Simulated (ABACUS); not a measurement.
**CaCl₂: geometry relaxation (part 2 of 3)**

Continued. System: CaCl₂ (Pnnm, 6 atoms in the cell). Method: Kohn-Sham DFT of a periodic cell, r2SCAN, SG15 ONCV 1.2 PBE, no spin polarisation (ABACUS 3.10.1); cutoff 1074.85 eV, 3×3×4 k-mesh, fermi-dirac of 0.05 eV. The structure derives from an entry of the Crystallography Open Database.

Geometry of the input (Å; fractional positions):
```
6.2400  0.0000  0.0000
0.0000  6.4300  0.0000
0.0000  0.0000  4.2000
Ca 0.5000  0.5000  0.5000
Ca 0.0000  0.0000  0.0000
Cl 0.2250  0.8250  0.5000
Cl 0.7750  0.1750  0.5000
Cl 0.7250  0.6750  0.0000
Cl 0.2750  0.3250  0.0000
```

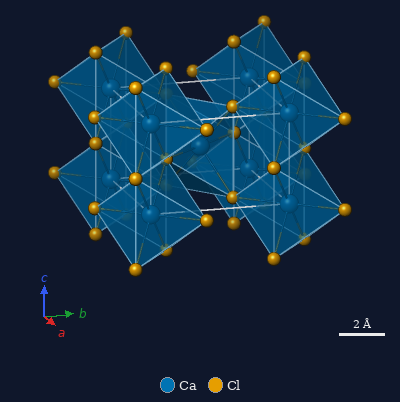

Figure 1. The structure as given in the input (polyhedral view of the cell of the calculation, seen slightly off an axis; polyhedra are completed across the faces of the cell).

## Output, continued
```
 PARALLEL PW FOR WAVE FUNCTIONS
     PROC   COLUMNS(POT)             PW
        1            933          14295
 --------------- sum -------------------
        1            933          14295

 SETUP NONLOCAL PSEUDOPOTENTIALS IN PLANE WAVE BASIS
 Ca non-local projectors:
 projector 1 L=0
 projector 2 L=0
 projector 3 L=1
 projector 4 L=1
 projector 5 L=2
 projector 6 L=2
 Cl non-local projectors:
 projector 1 L=0
 projector 2 L=0
 projector 3 L=1
 projector 4 L=1
      TOTAL NUMBER OF NONLOCAL PROJECTORS = 68

 Init Non-Local PseudoPotential table :
 Init Non-Local-Pseudopotential done.

                                     npwx = 13500

 -------------------------------------------
 STEP OF RELAXATION : 1
 -------------------------------------------
                                 init_chg = atomic

 PW ALGORITHM --------------- ION=   1  ELEC=   1--------------------------------

 Notice: Threshold on eigenvalues was too large.
 hsover_error=0.48 > DRHO=0.227339
 Origin diag ethr = 0.01
 New diag ethr = 0.000473623

 Density error is 0.240002168953
                          Error Threshold = 0.000473622752002
----------------------------------------------------------
     Energy           Rydberg                 eV
----------------------------------------------------------
 E_KohnSham     -269.5669494565      -3667.6465050866
 E_Harris       -269.6195526554      -3668.3622083241
 E_Fermi        0.2692808892         3.6637544556
----------------------------------------------------------

 PW ALGORITHM --------------- ION=   1  ELEC=   2--------------------------------

 Density error is 0.0120372488043
                          Error Threshold = 0.000500004518652
----------------------------------------------------------
     Energy           Rydberg                 eV
----------------------------------------------------------
 E_KohnSham     -269.6291474150      -3668.4927517257
 E_Harris       -269.8174365675      -3671.0545570717
 E_Fermi        0.2366892832         3.2203229068
----------------------------------------------------------

 PW ALGORITHM --------------- ION=   1  ELEC=   3--------------------------------

 Density error is 0.0015834970164
                          Error Threshold = 2.50776016756e-05
----------------------------------------------------------
     Energy           Rydberg                 eV
----------------------------------------------------------
 E_KohnSham     -269.6356713163      -3668.5815139565
 E_Harris       -269.5937263870      -3668.0108239164
 E_Fermi        0.2377385565         3.2345990032
----------------------------------------------------------

 PW ALGORITHM --------------- ION=   1  ELEC=   4--------------------------------

 Density error is 5.42108692388e-05
                          Error Threshold = 3.2989521175e-06
----------------------------------------------------------
     Energy           Rydberg                 eV
----------------------------------------------------------
 E_KohnSham     -269.6361737913      -3668.5883504794
 E_Harris       -269.6617905154      -3668.9368838924
 E_Fermi        0.2367739837         3.2214753163
----------------------------------------------------------

 PW ALGORITHM --------------- ION=   1  ELEC=   5--------------------------------

 Density error is 2.45353665205e-06
                          Error Threshold = 1.12939310914e-07
----------------------------------------------------------
     Energy           Rydberg                 eV
----------------------------------------------------------
 E_KohnSham     -269.6361963382      -3668.5886572461
 E_Harris       -269.6307008300      -3668.5138870217
 E_Fermi        0.2375525819         3.2320686880
----------------------------------------------------------

 PW ALGORITHM --------------- ION=   1  ELEC=   6--------------------------------

 Density error is 1.27090405471e-07
                          Error Threshold = 5.11153469177e-09
----------------------------------------------------------
     Energy           Rydberg                 eV
----------------------------------------------------------
 E_KohnSham     -269.6361980422      -3668.5886804301
 E_Harris       -269.6351498144      -3668.5744185591
 E_Fermi        0.2379838739         3.2379367170
----------------------------------------------------------

 PW ALGORITHM --------------- ION=   1  ELEC=   7--------------------------------

 Density error is 4.55183235584e-09
                          Error Threshold = 2.64771678064e-10
----------------------------------------------------------
     Energy           Rydberg                 eV
----------------------------------------------------------
 E_KohnSham     -269.6361980994      -3668.5886812084
 E_KS(sigma->0) -269.6361980994      -3668.5886812084
 E_Harris       -269.6364372820      -3668.5919354547
 E_band         -34.7948153009       -473.4077489501
 E_one_elec     -109.7041446458      -1492.6014613993
 E_Hartree      67.4626771691        917.8768118349
 E_xc           -44.3861126417       -603.9040439974
 E_Ewald        -183.0086179810      -2489.9599876466
 E_entropy(-TS) 0.0000000000         0.0000000000
 E_descf        0.0000000000         0.0000000000
 E_exx          0.0000000000         0.0000000000
 E_Fermi        0.2379543247         3.2375346794
----------------------------------------------------------

 charge density convergence is achieved
 final etot is -3668.5886812 eV
 EFERMI = 3.2375346794 eV

 STATE ENERGY(eV) AND OCCUPATIONS    NSPIN == 1
[... levels at 3 further k points ...]

------------------------------------------------------------------------------------------
 TOTAL-FORCE (eV/Angstrom)
------------------------------------------------------------------------------------------
                       Ca1         0.0000000000         0.0000000000         0.0000000000
                       Ca2         0.0000000000         0.0000000000         0.0000000000
                       Cl1        -0.1186174238         0.1258643406         0.0000000000
                       Cl2         0.1186174238        -0.1258643406         0.0000000000
                       Cl3        -0.1186174238        -0.1258643406         0.0000000000
                       Cl4         0.1186174238         0.1258643406         0.0000000000
------------------------------------------------------------------------------------------

----------------------------------------------------------------
 TOTAL-STRESS (KBAR)
----------------------------------------------------------------
         1.2978328128        -0.0000000000         0.0000000000
        -0.0000000000         4.3622911559         0.0000000000
         0.0000000000         0.0000000000        -6.5786576933
----------------------------------------------------------------
 TOTAL-PRESSURE: -0.306178 KBAR

 Largest gradient in force is 0.125864 eV/A.
 Threshold is 0.020000 eV/A.

 Largest gradient in stress is 6.578658 kbar.
 Threshold is 0.500000 kbar.

 Relaxation is not converged yet!
DIRECT COORDINATES
    atom                   x                   y                   z     mag                  vx                  vy                  vz
taud_Ca1            0.5000000000        0.5000000000        0.5000000000  0.0000        0.0000000000        0.0000000000        0.0000000000
taud_Ca2            0.0000000000        0.0000000000        0.0000000000  0.0000        0.0000000000        0.0000000000        0.0000000000
taud_Cl1            0.2240495395        0.8259787278        0.5000000000  0.0000        0.0000000000        0.0000000000        0.0000000000
taud_Cl2            0.7759504605        0.1740212722        0.5000000000  0.0000        0.0000000000        0.0000000000        0.0000000000
taud_Cl3            0.7240495395        0.6740212722        0.0000000000  0.0000        0.0000000000        0.0000000000        0.0000000000
taud_Cl4            0.2759504605        0.3259787278        0.0000000000  0.0000        0.0000000000        0.0000000000        0.0000000000

                          Volume (Bohr^3) = 1136.268873
                             Volume (A^3) = 168.377474

 Lattice vectors: (Cartesian coordinate: in unit of a_0)
            +1.001138           +0.000000           +0.000000
            +0.000000           +1.034389           +0.000000
            +0.000000           +0.000000           +0.669196
 Reciprocal vectors: (Cartesian coordinate: in unit of 2 pi/a_0)
            +0.998864           -0.000000           +0.000000
            -0.000000           +0.966755           -0.000000
            +0.000000           -0.000000           +1.494331

 -------------------------------------------
 STEP OF RELAXATION : 2
 -------------------------------------------

[... set-up of the moved cell ...]

 PW ALGORITHM --------------- ION=   2  ELEC=   1--------------------------------
 Notice: Threshold on eigenvalues was too large.
 hsover_error=0.480000 > DRHO=0.000172
 Origin diag ethr = 0.010000
 New diag ethr = 0.000000

 Density error is 0.000095025283
                          Error Threshold = 0.000000359329
----------------------------------------------------------
     Energy           Rydberg                 eV
----------------------------------------------------------
 E_KohnSham     -269.6368343032      -3668.5973372053
 E_Harris       -269.6216841155      -3668.3912083268
 E_Fermi        0.2393262336         3.2562004576
----------------------------------------------------------

[... 2 further cycles ...]
 PW ALGORITHM --------------- ION=   2  ELEC=   4--------------------------------

 Density error is 0.000000006294
                          Error Threshold = 0.000000001069
----------------------------------------------------------
     Energy           Rydberg                 eV
----------------------------------------------------------
 E_KohnSham     -269.6368683934      -3668.5978010267
 E_KS(sigma->0) -269.6368683934      -3668.5978010267
 E_Harris       -269.6367683765      -3668.5964402272
 E_band         -34.7783768655       -473.1840925616
 E_one_elec     -109.9332897083      -1495.7191399176
 E_Hartree      67.5884133771        919.5875407075
 E_xc           -44.3900412670       -603.9574956859
 E_Ewald        -182.9019507952      -2488.5087061306
 E_entropy(-TS) 0.0000000000         0.0000000000
 E_descf        0.0000000000         0.0000000000
 E_exx          0.0000000000         0.0000000000
 E_Fermi        0.2398737205         3.2636493991
----------------------------------------------------------

 charge density convergence is achieved
 final etot is -3668.59780102669 eV
 EFERMI = 3.26364939915 eV

 STATE ENERGY(eV) AND OCCUPATIONS    NSPIN == 1
[... levels at 3 further k points ...]

------------------------------------------------------------------------------------------
 TOTAL-FORCE (eV/Angstrom)
------------------------------------------------------------------------------------------
                       Ca1         0.0000000000         0.0000000000         0.0000000000
                       Ca2         0.0000000000         0.0000000000         0.0000000000
                       Cl1        -0.0630172538         0.0729698829         0.0000000000
                       Cl2         0.0630172538        -0.0729698829         0.0000000000
                       Cl3        -0.0630172538        -0.0729698829         0.0000000000
                       Cl4         0.0630172538         0.0729698829         0.0000000000
------------------------------------------------------------------------------------------

----------------------------------------------------------------
 TOTAL-STRESS (KBAR)
----------------------------------------------------------------
         1.2388319349        -0.0000000000         0.0000000000
        -0.0000000000         2.8248949899         0.0000000000
         0.0000000000         0.0000000000        -2.8280359300
----------------------------------------------------------------
 TOTAL-PRESSURE: 0.411897 KBAR

 Largest gradient in force is 0.072970 eV/A.
 Threshold is 0.020000 eV/A.

 Largest gradient in stress is 2.828036 kbar.
 Threshold is 0.500000 kbar.
```

Run time: the r2SCAN cell relaxation behind this (6 atoms in its input) took 7.1 min of wall time on 4 MPI ranks of Intel Xeon Platinum 8375C (Ice Lake). The command was `OMP_NUM_THREADS=1 mpirun -np 4 abacus > log`. The host was shared, so the time is rough.
